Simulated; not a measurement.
NaHO

```
Na H O
1.0
    -0.99442   -3.21846    0.00000
   -10.41664    3.21846    0.00000
     0.00000    0.00000   -3.35315
Na H O
4 4 4
Direct
  0.50000 0.16069 0.75000
  0.00000 0.66069 0.75000
  0.50000 0.83931 0.25000
  0.00000 0.33931 0.25000
  0.50000 0.45804 0.75000
  0.00000 0.95804 0.75000
  0.50000 0.54196 0.25000
  0.00000 0.04196 0.25000
  0.50000 0.63047 0.25000
  0.00000 0.13047 0.25000
  0.50000 0.36953 0.75000
  0.00000 0.86953 0.75000
```

Space group Cmcm; a cell that goes back to a database of computed crystals (as listed there, or changed since), not necessarily the ambient phase; computed pressure about 3 GPa in this cell.

Method: DFT PBE, plane waves, PAW.

Q: What can the converged valence pseudo-density and electron localisation function tell about the bonding?

A: O–H (0.96 Å): ρ is about 3.6 e/Å³ halfway; the ELF climbs to about 0.95 towards the hydrogen, as it does in any bond to H (a covalent bond by its length).
Na–O (2.28 Å): the density is about 0.16 e/Å³ at the midpoint; the ELF peaks at about 0.80 in the valence shell of O, 0.6 Å from its nucleus, and is about 0.05 at the midpoint; a largely ionic contact.
Na–O (2.40 Å): the density is about 0.16 e/Å³ at the midpoint; the ELF peaks at about 0.85 in the valence shell of O, 0.7 Å from its nucleus, and is about 0.15 at the midpoint: a closed-shell, largely ionic contact.

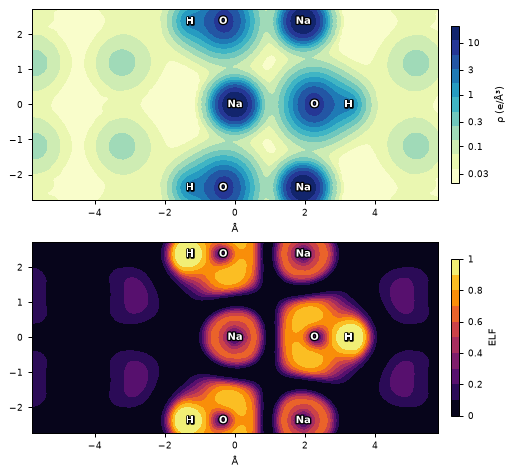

Computed valence pseudo-density and electron localisation function on the (101) plane of the conventional cell, in this order. 

Run time: the run behind this (6 atoms in its input) took 49 s of wall time on one thread (processor not recorded). The program was a development build.
